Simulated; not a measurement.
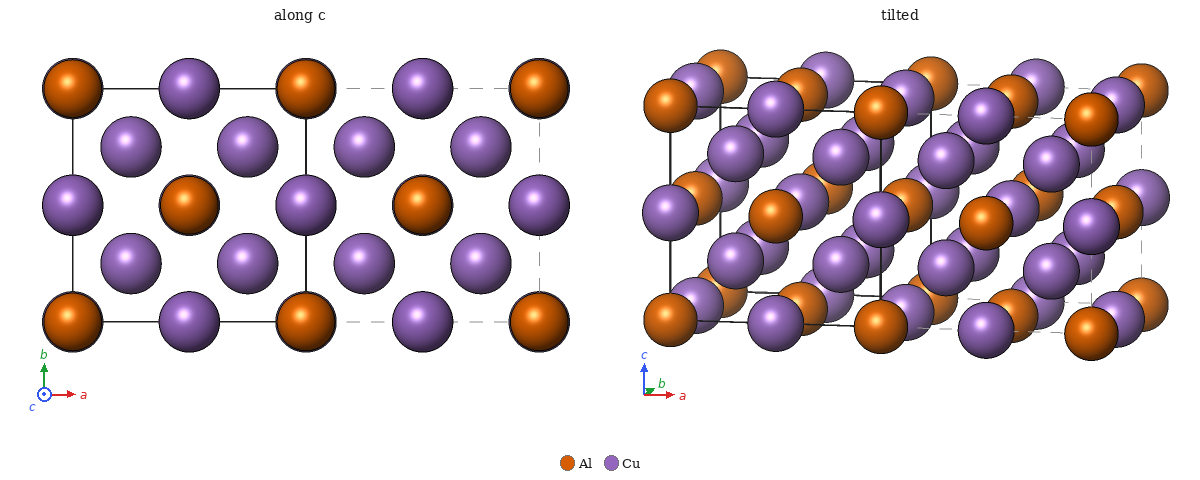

This spheres-only model is shown along the c axis and slightly off an axis. The conventional unit cell (solid box) is repeated to 2×1×1 cells.

AlCu3, space group Fm-3m (No. 225), a = 5.66 Å, b = 5.66 Å, c = 5.66 Å, α = 90.00°, β = 90.00°, γ = 90.00°.

The calculation used DFT r2SCAN, scalar-relativistic, plane waves, PAW, with a cutoff energy of 500 eV, k-points about 0.16 Å⁻¹ apart, Gaussian smearing of 0.1 eV, no spin polarisation.

### Classify it as metallic or gapped, with the value.

No gap: in this calculation bands cross the Fermi level.

### Which way would the volume go on relaxing?

The computed pressure is 10.8 GPa (compressed: it would expand).

Origin of the cell: a structure listed in the Materials Project. The cell was then strained or its atoms displaced on purpose. It was run through an electronic-structure code as a DFT input.

At this level of theory the cell isn't at rest (compressed, at 11 GPa), so its distances can differ from those at equilibrium, the more so the softer the solid.

A run of the r2SCAN single point behind this (4 atoms in its input) took 12 s of wall time on one thread of Intel Xeon Platinum 8259CL (Skylake/Cascade Lake), with a peak memory of 0.58 GiB. The host was shared, and the program was a development build.
